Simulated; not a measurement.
**Al6Ga5P11: geometry relaxation (part 1 of 4)**

Al6Ga5P11 (slab, 22 atoms in the cell), computed with DFT PBEsol, scalar-relativistic, plane waves, PAW, no spin polarisation.

The structure derives from a Materials Project entry. It belongs to a series of runs on one base structure; here: (1 0 2) slab, atoms relaxed.

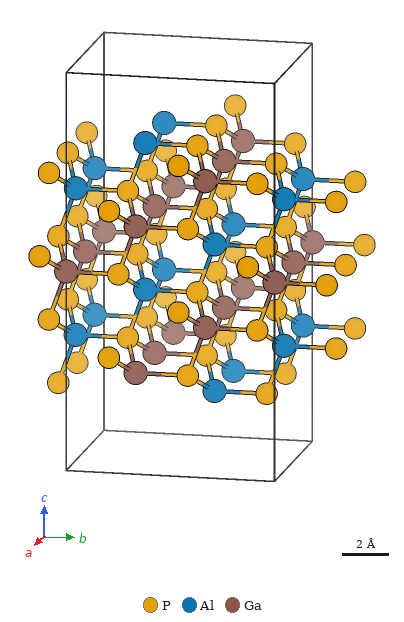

The starting structure (ball-and-stick view of the 2 × 1 repeat of the cell, with the vacuum cut short, seen slightly off an axis; bonded neighbours outside the cell are drawn too). An atom can appear more than once, as a periodic image.

**The input**
```yaml
crystal:
  lattice:
    - [3.8590823643, 0.0, 0.0]
    - [0.0, 9.4497706304, 0.0]
    - [0.0, 0.0, 26.1345385025]
  atoms:
    - { symbol: P, position: [0.5, 0.9168800115, 0.2869765617] }
    - { symbol: Al, position: [0.5, 0.6667729309, 0.2870313701] }
    - { symbol: Ga, position: [0.0, 0.3335458618, 0.329630577] }
    - { symbol: P, position: [0.0, 0.5834387812, 0.3296853854] }
    - { symbol: P, position: [0.5, 0.2504258733, 0.3721749753] }
    - { symbol: Al, position: [0.5, 0.0003187927, 0.3722297838] }
    - { symbol: Ga, position: [0.0, 0.6670917236, 0.4148289906] }
    - { symbol: P, position: [0.0, 0.9169846429, 0.4148837991] }
    - { symbol: P, position: [0.5, 0.5839717351, 0.4573733889] }
    - { symbol: Al, position: [0.5, 0.3338646544, 0.4574281974] }
    - { symbol: Ga, position: [0.0, 0.0006375853, 0.5000274042] }
    - { symbol: P, position: [0.0, 0.2505305047, 0.5000822127] }
    - { symbol: P, position: [0.5, 0.9175175968, 0.5425718026] }
    - { symbol: Al, position: [0.5, 0.6674105162, 0.5426266111] }
    - { symbol: Ga, position: [0.0, 0.3341834471, 0.5852258179] }
    - { symbol: P, position: [0.0, 0.5840763665, 0.5852806264] }
    - { symbol: P, position: [0.5, 0.2510634586, 0.6277702162] }
    - { symbol: Al, position: [0.5, 0.000956378, 0.6278250247] }
    - { symbol: Ga, position: [0.0, 0.6677293089, 0.6704242315] }
    - { symbol: P, position: [0.0, 0.9176222283, 0.67047904] }
    - { symbol: P, position: [0.5, 0.5846093204, 0.7129686299] }
    - { symbol: Al, position: [0.5, 0.3345022398, 0.7130234383] }
basis:
  ecutwfc: 420
kpoints:
  mp_grid: { grid: [7, 3, 1] }
hamiltonian:
  xc: pbesol
scf:
  occupations: { method: gaussian, width: 0.05 }
output:
  forces: true
  eigenvalues: true
  write_density: true
  write_potential: true
  elf: true
  volumetric_format: npy
relax:
  adjacent_minimum: "off"
  f_tol: 0.02
  max_steps: 60
efield:
  axis: 3
  dipole_correction: true
  ramp_width: 0.04
```

Run on 2 threads of Intel Xeon (Granite Rapids), 32 GiB of memory available, shared host.

Launched with:
```bash
dft run input.yaml --threads 2 --pin off --max-ram 5120MiB --backend cpu --events-out ev --progress --plain --runs-dir out
```

**The program's output**
```
Engine: dft, x86_64-unknown-linux-gnu
Pseudopotentials: kind: paw
Pseudopotential: P, paw, valence charge 5, recommended cutoff 420 eV (normal), P.paw
Pseudopotential: Al, paw, valence charge 3, recommended cutoff 420 eV (normal), Al.paw
Pseudopotential: Ga, paw, valence charge 13, recommended cutoff 420 eV (normal), Ga.paw
Functional definition: PBEsol
  exchange = pbesol_x
  correlation = pbesol_c
Crystal: 22 atoms, lattice volume = 953.060 Å³
Basis set: ecut = 420 eV, 18653 PW (Γ), exchange–correlation on 54×128×360 points (8 copies of the dense FFT grid, shifted against one another)
Bands: 91, of which v1, the nominal top of the filled ones, is band 69 counted from 1 (68 counted from 0)
Symmetry: 2 space group operations
Space group: Pm (ITA 6), of the structure as read, at distance tolerance 9.8e-5 Å
k-points: 8 of 21 (time reversal used)
Non-local potential: P, projectors of the file, l = 0: 2, l = 1: 2, l = 2: 2
Non-local potential: Al, projectors of the file, l = 0: 2, l = 1: 2, l = 2: 1
Non-local potential: Ga, projectors of the file, l = 0: 2, l = 1: 2, l = 2: 3, l = 3: 1
PAW form: soft (Blöchl's): semilocal exchange-correlation on the pseudo side does not see the compensation charge
PAW frozen core: P, regenerated for the run's functional, and the local potential with it (the file was generated under x = pbe(κ = 0.804, μ = 0.2195149727645171), c = pbe(β = 0.06672455060314922))
PAW frozen core: Al, regenerated for the run's functional, and the local potential with it (the file was generated under x = pbe(κ = 0.804, μ = 0.2195149727645171), c = pbe(β = 0.06672455060314922))
PAW frozen core: Ga, regenerated for the run's functional, and the local potential with it (the file was generated under x = pbe(κ = 0.804, μ = 0.2195149727645171), c = pbe(β = 0.06672455060314922))
PAW one-centre angular grid: P, 110 points (default); XC on 64 Gauss nodes
PAW one-centre angular grid: Al, 110 points (default); XC on 64 Gauss nodes
PAW one-centre angular grid: Ga, 590 points (default); XC on 64 Gauss nodes
Initial density: superposition of atomic densities (neutral atoms: chi_scale 0, normalization atom), corrected by the library's trained network
Initial wavefunctions: pseudopotential atomic-orbital guess
Functional: x = pbesol(κ = 0.804, μ = 0.12345679012345678), c = pbesol(β = 0.046)
SCF iter   1: F=—  HF=-30005.801266 eV  |F-HF|=—  |Δ(HF+E_count)|=         —  Δρ=3.30e-3  dr2=3.00e-1  ethr=1.77e-3  p=-0.181 e·Å  D=-3.43e-2 V/Å  ΔV_dip=0.90 eV  dr2_dipole=3.43e-3  V_vac-E_F(+/−)=5.20/4.31 eV  ⟨swp⟩=8.8  Hψ=3900  notcnv=0  defer=78
efield: sawtooth ramp at fractional position 0.9800 (placed from the atoms, in the widest stretch of the axis that holds none; the zero of the levels goes with the place), width 0.0400; the density the first Hamiltonian is built on has a dipole p = -0.181 e·Å; the dipole correction subtracts the counter field D = -3.43e-2 V/Å, which shifts the + side's vacuum level by +0.90 eV against the − side's; the planar-averaged density in the ramp window peaks in size at 2.3e-5 e/Å³
preconditioner: auto → LDOS  [metal: Δε(μ)=0.041 eV  Ē_g=11.397 eV  σ=0.050 eV  W_gap=0.42  n_scr=118 (ndim 8)  ℏωp=14.1 eV  f_vac=0.461  D(μ)=9.04/eV (n_scr^D=28)  β→1.0]
SCF iter   2: F=—  HF=-30005.763772 eV  |F-HF|=—  |Δ(HF+E_count)|=   3.75e-2  Δρ=2.22e-3  dr2=3.59e-1  ethr=2.17e-4  p=-0.263 e·Å  D=-4.99e-2 V/Å  ΔV_dip=1.30 eV  dr2_dipole=2.50e-1  V_vac-E_F(+/−)=5.32/4.01 eV  ⟨swp⟩=3.4  Hψ=1284  notcnv=0  defer=121
SCF iter   3: F=—  HF=-30005.742117 eV  |F-HF|=—  |Δ(HF+E_count)|=   2.17e-2  Δρ=1.09e-3  dr2=5.88e-2  ethr=2.17e-4  p=-0.231 e·Å  D=-4.38e-2 V/Å  ΔV_dip=1.14 eV  dr2_dipole=1.06e-2  V_vac-E_F(+/−)=5.28/4.13 eV  ⟨swp⟩=2.1  Hψ=847  notcnv=0  defer=121
SCF iter   4: F=—  HF=-30005.741751 eV  |F-HF|=—  |Δ(HF+E_count)|=   3.66e-4  Δρ=9.12e-4  dr2=6.48e-2  ethr=4.26e-5  p=-0.246 e·Å  D=-4.67e-2 V/Å  ΔV_dip=1.22 eV  dr2_dipole=4.27e-2  V_vac-E_F(+/−)=5.30/4.08 eV  ⟨swp⟩=2.0  Hψ=806  notcnv=0  defer=121
SCF iter   5: F=—  HF=-30005.736815 eV  |F-HF|=—  |Δ(HF+E_count)|=   4.94e-3  Δρ=3.77e-4  dr2=1.01e-2  ethr=4.26e-5  p=-0.239 e·Å  D=-4.54e-2 V/Å  ΔV_dip=1.19 eV  dr2_dipole=5.74e-3  V_vac-E_F(+/−)=5.27/4.09 eV  ⟨swp⟩=2.5  Hψ=919  notcnv=0  defer=121
SCF iter   6: F=—  HF=-30005.736300 eV  |F-HF|=—  |Δ(HF+E_count)|=   5.16e-4  Δρ=1.75e-4  dr2=1.48e-3  ethr=7.33e-6  p=-0.235 e·Å  D=-4.46e-2 V/Å  ΔV_dip=1.16 eV  dr2_dipole=3.15e-4  V_vac-E_F(+/−)=5.27/4.10 eV  ⟨swp⟩=2.1  Hψ=884  notcnv=0  defer=121
SCF iter   7: F=—  HF=-30005.736090 eV  |F-HF|=—  |Δ(HF+E_count)|=   2.10e-4  Δρ=8.52e-5  dr2=2.96e-4  ethr=1.07e-6  p=-0.233 e·Å  D=-4.42e-2 V/Å  ΔV_dip=1.15 eV  dr2_dipole=3.67e-6  V_vac-E_F(+/−)=5.26/4.11 eV  ⟨swp⟩=2.0  Hψ=1242  notcnv=0  defer=121
SCF iter   8: F=—  HF=-30005.736083 eV  |F-HF|=—  |Δ(HF+E_count)|=   6.64e-6  Δρ=4.91e-5  dr2=1.30e-4  ethr=2.14e-7  p=-0.232 e·Å  D=-4.41e-2 V/Å  ΔV_dip=1.15 eV  dr2_dipole=2.39e-6  V_vac-E_F(+/−)=5.26/4.11 eV  ⟨swp⟩=2.0  Hψ=981  notcnv=0  defer=121
SCF iter   9: F=—  HF=-30005.736076 eV  |F-HF|=—  |Δ(HF+E_count)|=   7.72e-6  Δρ=2.87e-5  dr2=3.77e-5  ethr=9.44e-8  p=-0.232 e·Å  D=-4.41e-2 V/Å  ΔV_dip=1.15 eV  dr2_dipole=1.60e-6  V_vac-E_F(+/−)=5.26/4.11 eV  ⟨swp⟩=2.0  Hψ=793  notcnv=0  defer=121
SCF iter  10: F=—  HF=-30005.736072 eV  |F-HF|=—  |Δ(HF+E_count)|=   3.37e-6  Δρ=1.68e-5  dr2=1.10e-5  ethr=2.73e-8  p=-0.232 e·Å  D=-4.41e-2 V/Å  ΔV_dip=1.15 eV  dr2_dipole=1.33e-7  V_vac-E_F(+/−)=5.26/4.11 eV  ⟨swp⟩=2.0  Hψ=830  notcnv=0  defer=121
SCF iter  11: F=-30005.736070 eV  HF=-30005.736072 eV  |F-HF|=1.59e-6  |Δ(HF+E_count)|=   3.11e-7  Δρ=8.95e-6  dr2=2.47e-6  ethr=7.25e-9  p=-0.232 e·Å  D=-4.41e-2 V/Å  ΔV_dip=1.15 eV  dr2_dipole=1.78e-8  V_vac-E_F(+/−)=5.26/4.11 eV  ⟨swp⟩=25.6  Hψ=9085  notcnv=0
SCF 1 converged in 11 iterations: F = -30005.736070 eV  dr2 = 2.47e-6
  greatest PAW one-centre occupation: 0.995 electrons in one spin orbital (limit 2), on the Ga atom at site 2 (counted from 0), in its partial waves of l = 2
relax step   1: F+E_penalty+E_count = -30005.73607046 eV  Δ(F+E_penalty+E_count) = +0.000e0 eV  max|allowed force component| = 1.577e0 eV/Å  Δτ_max = 0.0000 Å  (11 SCF iters, dr2 threshold 1.00e-5 eV, accepted)
Initial density: handed on by an earlier stage of this run
Initial wavefunctions: those handed on with the density
iter 1 solved again at ethr=1.06e-3 eV; its pass at ethr=3.10e-3 eV (dr2=1.46e0 eV) is discarded
SCF iter   1: F=—  HF=-30006.648827 eV  |F-HF|=—  |Δ(HF+E_count)|=         —  Δρ=5.30e-3  dr2=1.46e0  ethr=1.06e-3  p=-0.232 e·Å  D=-4.41e-2 V/Å  ΔV_dip=1.15 eV  dr2_dipole=4.59e-1  V_vac-E_F(+/−)=5.21/4.05 eV  ⟨swp⟩=1.1  Hψ=2649  notcnv=0  defer=107
efield: sawtooth ramp at fractional position 0.9800 (handed on by an earlier solve), width 0.0400; the density the first Hamiltonian is built on has a dipole p = -0.232 e·Å; the dipole correction subtracts the counter field D = -4.41e-2 V/Å, which shifts the + side's vacuum level by +1.15 eV against the − side's; the planar-averaged density in the ramp window peaks in size at 1.5e-6 e/Å³
preconditioner: auto → LDOS  [metal: Δε(μ)=0.066 eV  Ē_g=11.434 eV  σ=0.050 eV  W_gap=0.49  n_scr=118 (ndim 8)  ℏωp=14.1 eV  f_vac=0.465  D(μ)=6.18/eV (n_scr^D=22)  β→1.0]
SCF iter   2: F=—  HF=-30006.642515 eV  |F-HF|=—  |Δ(HF+E_count)|=   6.31e-3  Δρ=3.14e-3  dr2=1.07e0  ethr=1.06e-3  p=-0.197 e·Å  D=-3.75e-2 V/Å  ΔV_dip=0.98 eV  dr2_dipole=5.37e-1  V_vac-E_F(+/−)=5.15/4.17 eV  ⟨swp⟩=2.9  Hψ=931  notcnv=0  defer=107
SCF iter   3: F=—  HF=-30006.578352 eV  |F-HF|=—  |Δ(HF+E_count)|=   6.42e-2  Δρ=1.64e-3  dr2=3.08e-1  ethr=7.73e-4  p=-0.205 e·Å  D=-3.89e-2 V/Å  ΔV_dip=1.02 eV  dr2_dipole=1.87e-1  V_vac-E_F(+/−)=5.14/4.13 eV  ⟨swp⟩=1.2  Hψ=767  notcnv=0  defer=117
SCF iter   4: F=—  HF=-30006.567382 eV  |F-HF|=—  |Δ(HF+E_count)|=   1.10e-2  Δρ=8.11e-4  dr2=6.60e-2  ethr=2.23e-4  p=-0.220 e·Å  D=-4.18e-2 V/Å  ΔV_dip=1.09 eV  dr2_dipole=3.44e-2  V_vac-E_F(+/−)=5.17/4.07 eV  ⟨swp⟩=2.1  Hψ=707  notcnv=0  defer=122
SCF iter   5: F=—  HF=-30006.567889 eV  |F-HF|=—  |Δ(HF+E_count)|=   5.07e-4  Δρ=9.15e-4  dr2=8.46e-2  ethr=4.78e-5  p=-0.227 e·Å  D=-4.31e-2 V/Å  ΔV_dip=1.13 eV  dr2_dipole=4.67e-2  V_vac-E_F(+/−)=5.21/4.08 eV  ⟨swp⟩=1.8  Hψ=725  notcnv=0  defer=124
SCF iter   6: F=—  HF=-30006.565526 eV  |F-HF|=—  |Δ(HF+E_count)|=   2.36e-3  Δρ=1.88e-4  dr2=1.59e-3  ethr=4.78e-5  p=-0.223 e·Å  D=-4.23e-2 V/Å  ΔV_dip=1.11 eV  dr2_dipole=1.52e-4  V_vac-E_F(+/−)=5.19/4.08 eV  ⟨swp⟩=1.0  Hψ=678  notcnv=0  defer=124
SCF iter   7: F=—  HF=-30006.565492 eV  |F-HF|=—  |Δ(HF+E_count)|=   3.49e-5  Δρ=2.25e-4  dr2=4.68e-3  ethr=1.15e-6  p=-0.222 e·Å  D=-4.22e-2 V/Å  ΔV_dip=1.10 eV  dr2_dipole=2.04e-3  V_vac-E_F(+/−)=5.18/4.08 eV  ⟨swp⟩=2.0  Hψ=870  notcnv=0  defer=124
SCF iter   8: F=—  HF=-30006.565312 eV  |F-HF|=—  |Δ(HF+E_count)|=   1.80e-4  Δρ=7.92e-5  dr2=3.26e-4  ethr=1.15e-6  p=-0.223 e·Å  D=-4.23e-2 V/Å  ΔV_dip=1.11 eV  dr2_dipole=6.49e-5  V_vac-E_F(+/−)=5.19/4.08 eV  ⟨swp⟩=2.0  Hψ=804  notcnv=0  defer=124
SCF iter   9: F=—  HF=-30006.565289 eV  |F-HF|=—  |Δ(HF+E_count)|=   2.33e-5  Δρ=3.77e-5  dr2=2.53e-4  ethr=2.36e-7  p=-0.223 e·Å  D=-4.24e-2 V/Å  ΔV_dip=1.11 eV  dr2_dipole=1.82e-4  V_vac-E_F(+/−)=5.19/4.08 eV  ⟨swp⟩=2.0  Hψ=820  notcnv=0  defer=124
SCF iter  10: F=-30006.565190 eV  HF=-30006.565286 eV  |F-HF|=9.63e-5  |Δ(HF+E_count)|=   2.73e-6  Δρ=1.84e-5  dr2=5.88e-5  ethr=7.25e-8  p=-0.223 e·Å  D=-4.24e-2 V/Å  ΔV_dip=1.11 eV  dr2_dipole=4.13e-5  V_vac-E_F(+/−)=5.19/4.08 eV  ⟨swp⟩=25.0  Hψ=7955  notcnv=0
SCF 2 converged in 10 iterations: F = -30006.565190 eV  dr2 = 5.88e-5
relax step   2: F+E_penalty+E_count = -30006.56518972 eV  Δ(F+E_penalty+E_count) = -8.291e-1 eV  max|allowed force component| = 1.069e0 eV/Å  Δτ_max = 0.1947 Å  (10 SCF iters, dr2 threshold 1.00e-4 eV, accepted)
[... from here on the SCF iterations and repeated set-up lines of each step are left out, up to the last step ...]
SCF 3 converged in 11 iterations: F = -30007.209797 eV  dr2 = 1.66e-5
relax step   3: F+E_penalty+E_count = -30007.20979666 eV  Δ(F+E_penalty+E_count) = -6.446e-1 eV  max|allowed force component| = 6.735e-1 eV/Å  Δτ_max = 0.1948 Å  (11 SCF iters, dr2 threshold 7.14e-5 eV, accepted)
SCF 4 converged in 9 iterations: F = -30007.538973 eV  dr2 = 8.75e-6
relax step   4: F+E_penalty+E_count = -30007.53897284 eV  Δ(F+E_penalty+E_count) = -3.292e-1 eV  max|allowed force component| = 4.940e-1 eV/Å  Δτ_max = 0.1950 Å  (9 SCF iters, dr2 threshold 1.00e-4 eV, accepted)
SCF 5 converged in 9 iterations: F = -30007.710006 eV  dr2 = 1.58e-5
relax step   5: F+E_penalty+E_count = -30007.71000569 eV  Δ(F+E_penalty+E_count) = -1.710e-1 eV  max|allowed force component| = 3.218e-1 eV/Å  Δτ_max = 0.1950 Å  (9 SCF iters, dr2 threshold 9.69e-5 eV, accepted)
SCF 6 converged in 14 iterations: F = -30007.796876 eV  dr2 = 4.59e-6
relax step   6: F+E_penalty+E_count = -30007.79687578 eV  Δ(F+E_penalty+E_count) = -8.687e-2 eV  max|allowed force component| = 1.804e-1 eV/Å  Δτ_max = 0.1969 Å  (14 SCF iters, dr2 threshold 4.40e-5 eV, accepted)
SCF 7 converged in 10 iterations: F = -30007.835850 eV  dr2 = 1.89e-6
relax step   7: F+E_penalty+E_count = -30007.83584952 eV  Δ(F+E_penalty+E_count) = -3.897e-2 eV  max|allowed force component| = 1.327e-1 eV/Å  Δτ_max = 0.1941 Å  (10 SCF iters, dr2 threshold 1.02e-5 eV, accepted)
SCF 8 converged in 9 iterations: F = -30007.861985 eV  dr2 = 2.74e-6
relax step   8: F+E_penalty+E_count = -30007.86198508 eV  Δ(F+E_penalty+E_count) = -2.614e-2 eV  max|allowed force component| = 1.352e-1 eV/Å  Δτ_max = 0.1846 Å  (9 SCF iters, dr2 threshold 5.53e-6 eV, accepted)
SCF 9 converged in 8 iterations: F = -30007.905683 eV  dr2 = 9.24e-6
relax step   9: F+E_penalty+E_count = -30007.90568309 eV  Δ(F+E_penalty+E_count) = -4.370e-2 eV  max|allowed force component| = 1.770e-1 eV/Å  Δτ_max = 0.1914 Å  (8 SCF iters, dr2 threshold 9.89e-6 eV, accepted)
SCF 10 converged in 7 iterations: F = -30007.979192 eV  dr2 = 1.06e-5
relax step  10: F+E_penalty+E_count = -30007.97919172 eV  Δ(F+E_penalty+E_count) = -7.351e-2 eV  max|allowed force component| = 2.328e-1 eV/Å  Δτ_max = 0.1908 Å  (7 SCF iters, dr2 threshold 3.13e-5 eV, accepted)
SCF 11 converged in 7 iterations: F = -30008.079556 eV  dr2 = 4.29e-5
relax step  11: F+E_penalty+E_count = -30008.07955562 eV  Δ(F+E_penalty+E_count) = -1.004e-1 eV  max|allowed force component| = 3.332e-1 eV/Å  Δτ_max = 0.1938 Å  (7 SCF iters, dr2 threshold 5.42e-5 eV, accepted)
SCF 12 converged in 7 iterations: F = -30008.154555 eV  dr2 = 6.00e-5
relax step  12: F+E_penalty+E_count = -30008.15455476 eV  Δ(F+E_penalty+E_count) = -7.500e-2 eV  max|allowed force component| = 6.280e-1 eV/Å  Δτ_max = 0.1952 Å  (7 SCF iters, dr2 threshold 1.00e-4 eV, accepted)
SCF 13 converged in 6 iterations: F = -30008.215140 eV  dr2 = 3.70e-5
relax step  13: F+E_penalty+E_count = -30008.21514010 eV  Δ(F+E_penalty+E_count) = -6.059e-2 eV  max|allowed force component| = 2.041e-1 eV/Å  Δτ_max = 0.1947 Å  (6 SCF iters, dr2 threshold 1.00e-4 eV, accepted)
SCF 14 converged in 9 iterations: F = -30008.149398 eV  dr2 = 2.52e-6
relax step  14: F+E_penalty+E_count = -30008.14939780 eV  Δ(F+E_penalty+E_count) = +6.574e-2 eV  max|allowed force component| = 6.188e-1 eV/Å  Δτ_max = 0.2000 Å  (9 SCF iters, dr2 threshold 4.40e-6 eV, rejected (line search))
SCF 15 converged in 12 iterations: F = -30008.209634 eV  dr2 = 3.98e-8
relax step  15: F+E_penalty+E_count = -30008.20963404 eV  Δ(F+E_penalty+E_count) = +5.506e-3 eV  max|allowed force component| = 5.034e-1 eV/Å  Δτ_max = 0.1000 Å  (12 SCF iters, rejected (line search))
SCF 16 converged in 11 iterations: F = -30008.234494 eV  dr2 = 3.65e-8
relax step  16: F+E_penalty+E_count = -30008.23449420 eV  Δ(F+E_penalty+E_count) = -1.935e-2 eV  max|allowed force component| = 4.218e-2 eV/Å  Δτ_max = 0.0486 Å  (11 SCF iters, accepted)
SCF 17 converged in 10 iterations: F = -30008.238397 eV  dr2 = 3.57e-8
relax step  17: F+E_penalty+E_count = -30008.23839745 eV  Δ(F+E_penalty+E_count) = -3.903e-3 eV  max|allowed force component| = 5.585e-2 eV/Å  Δτ_max = 0.0578 Å  (10 SCF iters, accepted)
```

The PBEsol relaxation behind this (22 atoms in its input) took 9.7 min on 2 threads of Intel Xeon 6975P-C (Granite Rapids). The machine was shared, and the program was a development build.
